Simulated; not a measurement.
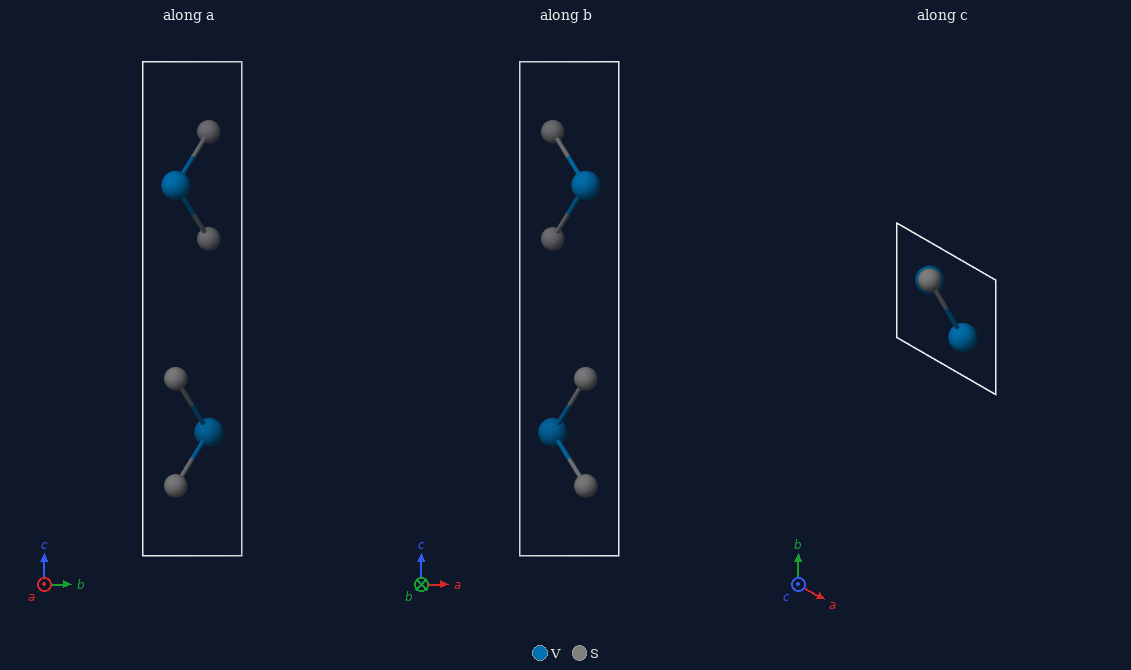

Ball-and-stick representation of a periodic structure, projected along the a axis, along the b axis and along the c axis. The outline marks the conventional unit cell.

### Which compound is drawn?

VS2. The cell holds 2 V, 4 S, counting shared atoms by their share.

### Identify the Bravais lattice.

Primitive hexagonal.

### What is the name of this structure type?

2H molybdenite (MoS₂) type.

### What is the dimensionality of the bonded network?

The bonds build VS2 layers parallel to (001).

Origin of the cell: a structure listed in the Materials Project. Earlier steps of the study may have refined or changed the cell and positions. A calculation with the program used it as input.

A run of the PBE single point behind this (12 atoms in its input) took 19 s (wall time) on one thread of Intel Xeon Platinum 8488C (Sapphire Rapids), with a peak memory of 0.67 GiB. The host was shared, and the program was a development build.
